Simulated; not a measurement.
Fe2C: space group Pnnm (No. 58), a = 4.271 Å, b = 4.722 Å, c = 2.835 Å, α = 90.00°, β = 90.00°, γ = 90.00°. Geometry: the structure of a calculation's input, shown in its standard cell. Forms under 0.4 % of the area are left out.

Question: Which faces does the BFDH rule predict for this crystal?

Answer: The forms computed, by share of the surface:

| form | faces | d (Å) | share of area (%) |
| --- | --- | --- | --- |
| {110} | 4 | 3.168 | 56.6 |
| {011} | 4 | 2.431 | 23.4 |
| {101} | 4 | 2.362 | 16.7 |
| {020} | 2 | 2.361 | 3.3 |

The crystal is roughly equant (blocky). Widths along a, b and c stand as 1.00 : 0.99 : 1.13.

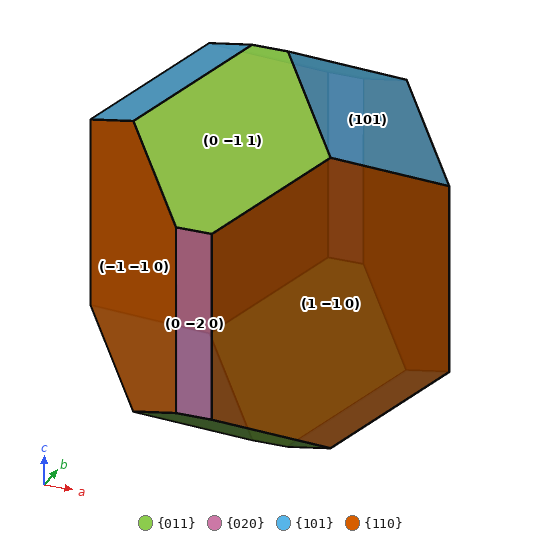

The computed shape, faces indexed. The rule is geometric and ignores bonding and growth conditions.

Run time: the run behind this (6 atoms in its input) needed 8.9 s on 2 threads (processor not recorded). The program was a development build.
